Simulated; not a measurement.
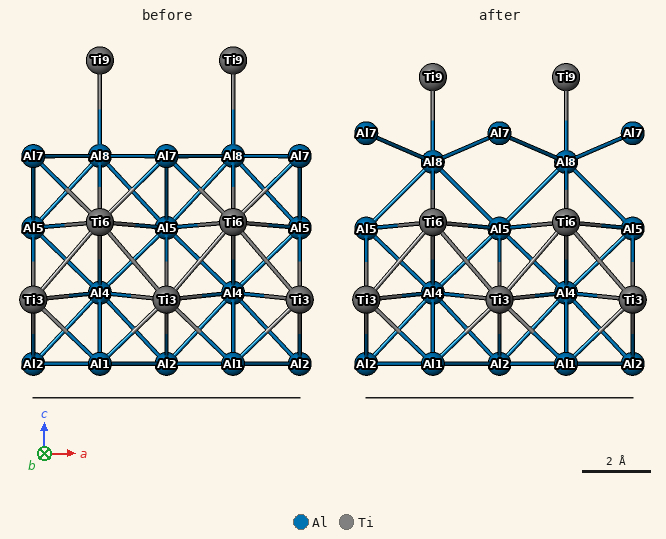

The structure of a slab of composition TiAl₂ (cut from the Cmmm phase) before (left) and after (right) a constrained relaxation, at one scale.

A ball-and-stick model of the 2 × 1 repeat of the cell, outlined in the plane, without the vacuum, seen along the b axis.

Case: Ti put at a top Al site. The slab is the (0 1 0) face of TiAl2 with Ti on it. 4 atoms are held fixed.

Level of theory: DFT PBE, scalar-relativistic, plane waves, PAW.

The input:
```yaml
crystal:
  lattice:
    - [3.9332706736, 0.0, 0.0]
    - [0.0, 4.0077470805, 0.0]
    - [0.0, 0.0, 25.0747358412]
  atoms:
    - { symbol: Al, position: [0.5, 0.0, 0.338986622] }
    - { symbol: Al, position: [0.0, 0.5, 0.338986622] }
    - { symbol: Ti, position: [0.0, 0.0, 0.4145827994] }
    - { symbol: Al, position: [0.5, 0.5, 0.4227658124] }
    - { symbol: Al, position: [0.0, 0.5, 0.4992135511] }
    - { symbol: Ti, position: [0.5, 0.0, 0.505877948] }
    - { symbol: Al, position: [0.0, 0.0, 0.5836527935] }
    - { symbol: Al, position: [0.5, 0.5, 0.5838239467] }
    - { symbol: Ti, position: [0.5, 0.5, 0.6962877437], spin: 2.0 }
basis:
  ecutwfc: 420
kpoints:
  mp_grid: { grid: [7, 7, 1] }
hamiltonian:
  xc: pbe
scf:
  occupations: { method: gaussian, width: 0.1 }
output:
  forces: true
  eigenvalues: true
  populations: true
magnetization:
  spin_polarized: true
relax:
  adjacent_minimum: "off"
  f_tol: 0.03
  max_steps: 70
  constraints: [{ sites: [0, 1, 2, 3] }]
efield:
  axis: 3
  dipole_correction: true
```

Q: Summarise the run.

A: Al7 moves most: 0.67 Å along the normal (+c). By element the largest moves are Al 0.67 Å, Ti 0.49 Å. The cell stays as it was. Among the contacts that change: Al5–Al7 2.915 → 3.456 Å, Ti6–Al7 2.770 → 3.281 Å, Al8–Ti9 2.820 → 2.505 Å, Al7–Al8 2.808 → 2.933 Å. Among the angles between lasting bonds that change: Al8–Al7–Al8 179.8° → 146.4°, Al8–Al7–Al8 91.1° → 86.2°, Al8–Al7–Al8 88.9° → 84.2°. After 6 geometry steps the energy has fallen by 0.477 eV per cell of the calculation. The largest force component goes from 0.87 to 0.026 eV/Å. The run took about 2.7 core-minutes on a shared host.

Limits of the set-up: the periodic images lie only 3.9 Å apart, so the values are limited by the cell's size.
